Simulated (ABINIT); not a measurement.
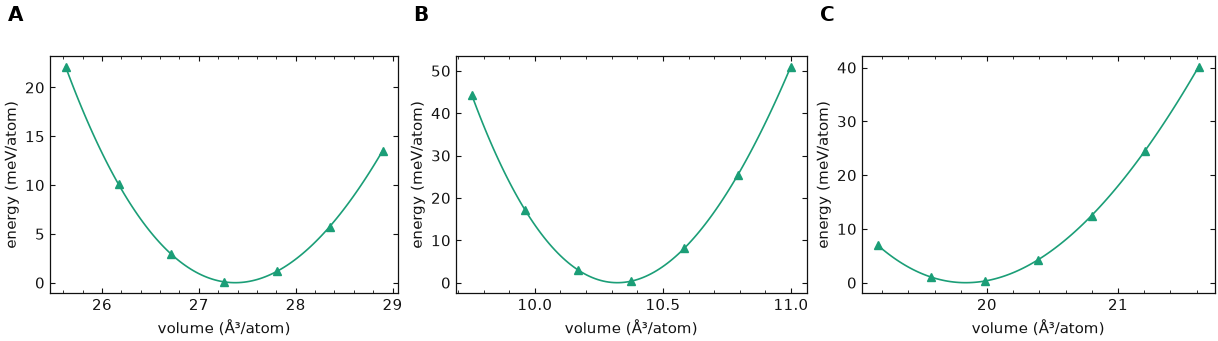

Each panel shows the energy against volume for one of these solids: ScAs, Fm-3m (No. 225); Se, P3_121 (No. 152); WC, P-6m2 (No. 187).

Computed with ABINIT 10.8.3: plane-wave DFT, no spin polarisation; energies at scaled volumes of the given cell, shape and fractions fixed, counted from the fit's minimum, third-order Birch-Murnaghan fit. Level: PBEsol.

Match the panels to the solids.

A is Se (energy from 0.10 meV/atom to 22.10 meV/atom, V0 27.38 Å³/atom, B0 56.3 GPa); B is WC (energy from 0.35 meV/atom to 50.89 meV/atom, V0 10.32 Å³/atom, B0 411 GPa); C is ScAs (energy from 0.30 meV/atom to 40.11 meV/atom, V0 19.84 Å³/atom, B0 92.9 GPa).

For ScAs, limits of the calculation: pressures at fixed basis lie under the slope of the energies.

For Se, limits of the calculation: pressures at fixed basis lie under the slope of the energies; the atomic fractions, and in a volume scan the shape, are frozen while scaling, which makes layered, chain and framework solids too stiff.

For WC, limits of the calculation: pressures at fixed basis lie under the slope of the energies; the atomic fractions, and in a volume scan the shape, are frozen while scaling, which makes layered, chain and framework solids too stiff.

Cost: 3 timed runs behind this (PBEsol equation of state; inputs of 2 to 3 atoms) needed 74 s to 1.8 min of wall time each, on one thread of Arm Neoverse V1 or Arm Neoverse V2. Launch command: `abinit run.abi > log 2>&1`. The hosts were shared with other jobs, which can slow a run.
